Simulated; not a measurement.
```
CELL_PARAMETERS angstrom
4.18800 0.00000 0.00000
0.00000 4.18800 0.00000
0.00000 0.00000 4.18800
ATOMIC_POSITIONS crystal
Tm 0.00000 0.00000 0.00000
Ga 0.50000 0.50000 0.00000
Ga 0.50000 0.00000 0.50000
Ga 0.00000 0.50000 0.50000
```

Space group Pm-3m; the SCF solution may not be the lowest one; no Hubbard U on the f states.

Computed with Kohn-Sham DFT of a periodic cell, PBEsol, spin-orbit coupling, built-in PAW.

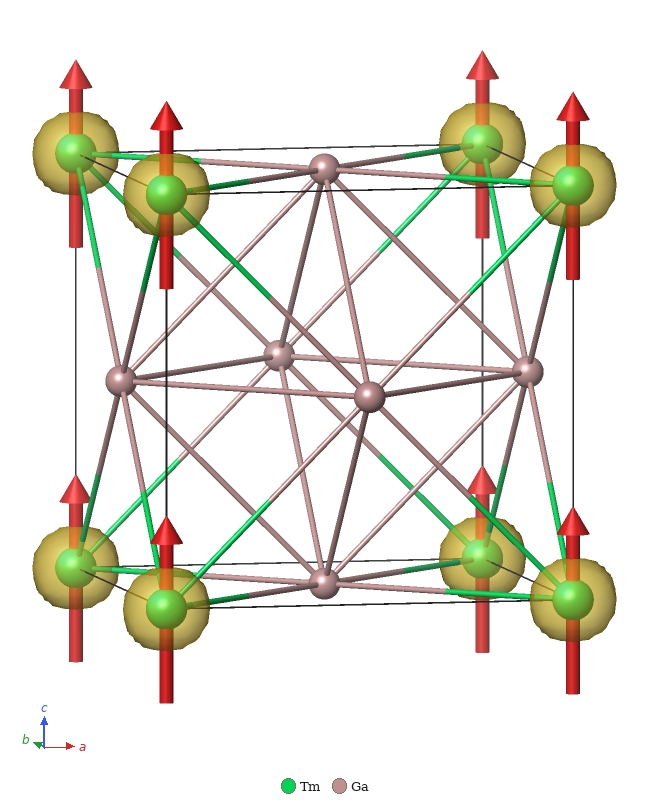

TmGa$_{3}$. Isosurface of the size of the magnetisation density at 0.8 e/Å³ (yellow), with the spin moments of the magnetic sites as arrows; seen at an oblique angle.

Core electrons are frozen (PAW), and the valence fields are smoothed inside the atomic spheres.

Describe the magnetic structure.

Spin moments: Tm 1.0 μB. There is one magnetic site in the cell, along [0 0 1] of the cell.

Timing: the PBEsol band structure with spin-orbit coupling behind this (4 atoms in its input) took 73 s on 2 threads of Intel Xeon Platinum 8488C (Sapphire Rapids), with a peak memory of 0.94 GiB. The host was shared, so the time is rough. The program was a development build.
